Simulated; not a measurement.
**TiSi: 5 runs along one coordinate**

System: TiSi (P1, 2 atoms in the cell).
Method: DFT PBE, scalar-relativistic, plane waves, PAW, no spin polarisation.

The 5 runs differ only in the geometry, by a shift of atoms along one path in a fixed cell. The shift s is measured from run 3: Si2 moves along the Cartesian direction (0.58, 0.58, 0.58). The structure derives from a Materials Project entry.

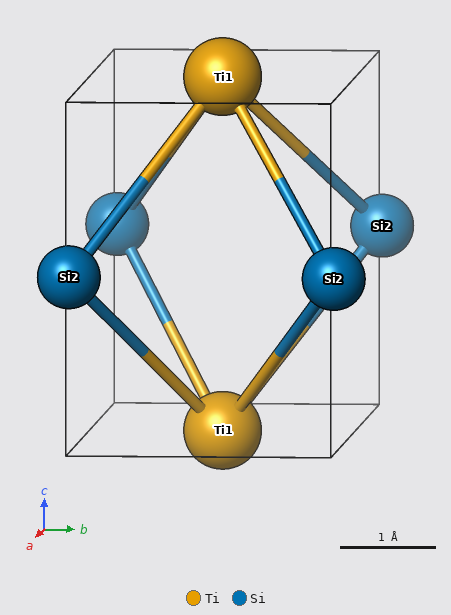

Figure 1. The structure of run 3 (ball-and-stick view of the cell of the calculation, seen slightly off an axis; atoms are numbered from 1 in the order of the input).

## Input of run 3
```yaml
crystal:
  lattice:
    - [1.816178, -2.117624, 0.0]
    - [1.816178, 2.117624, 0.0]
    - [0.0, 0.0, 3.803934]
  atoms:
    - { symbol: Ti, position: [0.5, 0.5, 0.0] }
    - { symbol: Si, position: [0.0008484825, 0.0110725049, 0.5056916432] }
basis:
  ecutwfc: 420
kpoints:
  mp_grid: { grid: [18, 18, 12] }
hamiltonian:
  xc: pbe
scf:
  occupations: { method: gaussian, width: 0.15 }
output:
  forces: true
  stress: true
  eigenvalues: true
```

Command:
```bash
dft run input.yaml --threads 1 --pin off --max-ram 2560MiB --backend cpu --events-out ev --progress --plain --runs-dir out
```

Lattice vectors (Å) and fractional positions of run 3:
```
   1.816178   -2.117624    0.000000
   1.816178    2.117624    0.000000
   0.000000    0.000000    3.803934
Ti  0.500000  0.500000  0.000000
Si  0.000848  0.011073  0.505692
```

Run 2 differs from it as follows:
```diff
-    - { symbol: Si, position: [0.0008484825, 0.0110725049, 0.5056916432] }
+    - { symbol: Si, position: [-0.0033939302, -0.0442900195, 0.4772334272] }
```

## Results, with one run withheld

| run | shift s of Si2 (Å) | free energy per atom, from the lowest run given (meV) | pressure (GPa) | force along the path (eV/Å) |
| --- | --- | --- | --- | --- |
| 1 | −0.3375 | 119.65 | 4.39 | 1.734 |
| 2 | −0.1875 | ? | ? | ? |
| 3 | 0.0000 | 0.00 | 0.13 | −0.188 |
| 4 | 0.0375 | 5.31 | 0.33 | −0.379 |
| 5 | 0.1500 | 43.57 | 1.73 | −0.996 |

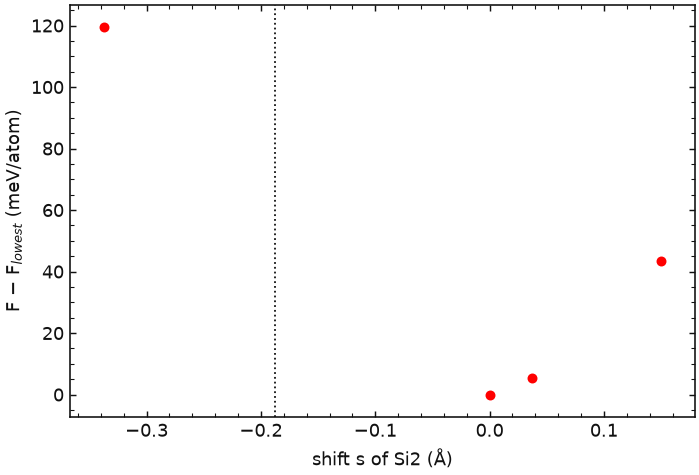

Figure 2. Free energy per atom of the runs given; the dotted line marks run 2.

What should run 2 give?

A quadratic polynomial in the coordinate, fitted to the 4 runs given, misses them by under 0.01 meV per atom. With x = s + 0.0375, it reads F = −1.5903 − 7.2182 x + 1323.1 x² (meV per atom). At run 2 it gives 29.26 meV per atom, and the run itself gives 26.94. The slope of the fit gives a force −dF/ds of 0.808 eV/Å along the path (summed over the atoms that move), and the printed forces give 0.780 eV/Å. The fit has its minimum at s = −0.0348 Å.

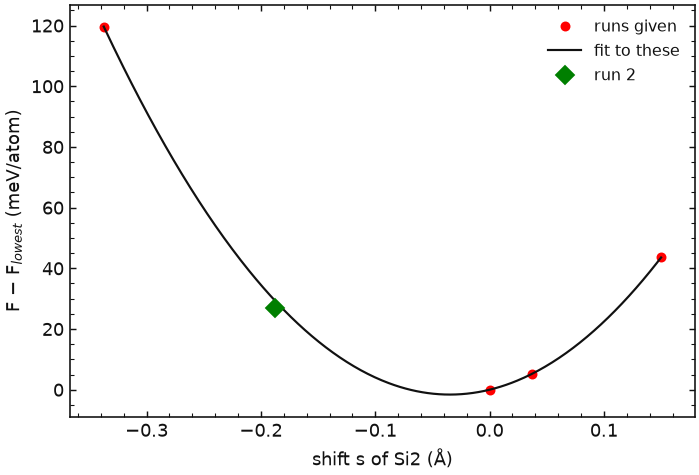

Figure 3. The fit and the withheld run.

## Output, shortened to warnings, some set-up lines, iterations and results (run 2)
```
Basis set: ecut = 420 eV, 573 PW (Γ), exchange–correlation on 40×40×54 points (8 copies of the dense FFT grid, shifted against one another)
Symmetry: 1 space group operations
k-points: 1948 of 3888 (time reversal used)
Initial density: superposition of atomic densities (neutral atoms: chi_scale 0, normalization atom), corrected by the library's trained network
[...]
SCF iter   1: F=—  HF=-3136.490266 eV  |F-HF|=—  |Δ(HF+E_count)|=         —  Δρ=4.05e-3  dr2=3.40e-3  ethr=1.77e-3  ⟨swp⟩=5.0  Hψ=124602  notcnv=0
SCF iter   2: F=—  HF=-3136.489655 eV  |F-HF|=—  |Δ(HF+E_count)|=   6.11e-4  Δρ=2.26e-3  dr2=1.29e-3  ethr=2.12e-5  ⟨swp⟩=1.2  Hψ=39949  notcnv=0
SCF iter   3: F=—  HF=-3136.489562 eV  |F-HF|=—  |Δ(HF+E_count)|=   9.38e-5  Δρ=3.42e-4  dr2=6.67e-5  ethr=8.05e-6  ⟨swp⟩=2.3  Hψ=31985  notcnv=0
SCF iter   4: F=—  HF=-3136.489486 eV  |F-HF|=—  |Δ(HF+E_count)|=   7.57e-5  Δρ=1.06e-4  dr2=4.79e-6  ethr=4.17e-7  ⟨swp⟩=2.0  Hψ=31756  notcnv=0
SCF iter   5: F=—  HF=-3136.489485 eV  |F-HF|=—  |Δ(HF+E_count)|=   1.07e-6  Δρ=3.13e-5  dr2=4.65e-7  ethr=2.99e-8  ⟨swp⟩=2.1  Hψ=32274  notcnv=0
SCF iter   6: F=-3136.489485 eV  HF=-3136.489485 eV  |F-HF|=2.54e-9  |Δ(HF+E_count)|=   9.65e-8  Δρ=7.03e-6  dr2=1.05e-8  ethr=6.25e-10  ⟨swp⟩=5.0  Hψ=99584  notcnv=0
SCF 1 converged in 6 iterations: F = -3136.489485 eV  dr2 = 1.05e-8
SCF converged after 6 iterations
Free energy (F): -3136.489485 eV
Harris-Foulkes:  -3136.489485 eV  (|F-HF|=2.54e-9)
Internal energy: -3136.477353 eV  (E = F + TS)
E sigma→0 (E₀):  -3136.483419 eV
Entropy (-TS):   -0.012132 eV (-6.066 meV/atom)
Fermi energy:    13.361347 eV
--- Per-component energies (eV) ---
  E_band       = -128.582362
  E_kinetic    = 316.948150
  E_local      = -960.995219  (includes V_loc(G=0)·N_el)
  E_nonlocal   = 33.940129
  E_hartree    = 413.624853
  E_xc         = -154.780575
  E_vxc        = -171.590598  (∫ρ·V_xc dr)
  E_paw        = -1560.792408  (= ΣΔE_a)
  E_vpaw       = -174.137181  (= ΣTr[D̂ρ^β])
  E_aug_tail   = 0.000136  (compensation charges beyond the density's cutoff)
  E_ewald      = -1224.422419
  E_smearing   = -0.012132  (= −TS)
  E_closure    = -0.000000  (closes the sum)
  Σ components = -3136.489485   (vs F -3136.489485, Δ=0.00e0)
--- Forces (eV/Å), atoms counted from 1 ---
  atom   1  Ti    -0.54193566    -0.08695154    -0.72266696
  atom   2  Si     0.54192755     0.08695221     0.72268807
  max |Σ_I F_I| component: 2.11e-5 eV/Å
--- Stress (GPa, compression-positive) ---
        1.123875      -0.077509       1.171023
       -0.077511       0.268821       0.579104
        1.171022       0.579104       1.983313
  P = ⅓ Tr σ = 1.1253 GPa (11.253 kbar)
```

Time and hardware: 5 timed runs behind this (PBE single point; inputs of 2 atoms) needed 57 to 63 s of wall time each (median 62 s), on one thread of Arm Neoverse V1. The hosts were shared, so the times are rough. The program was a development build.
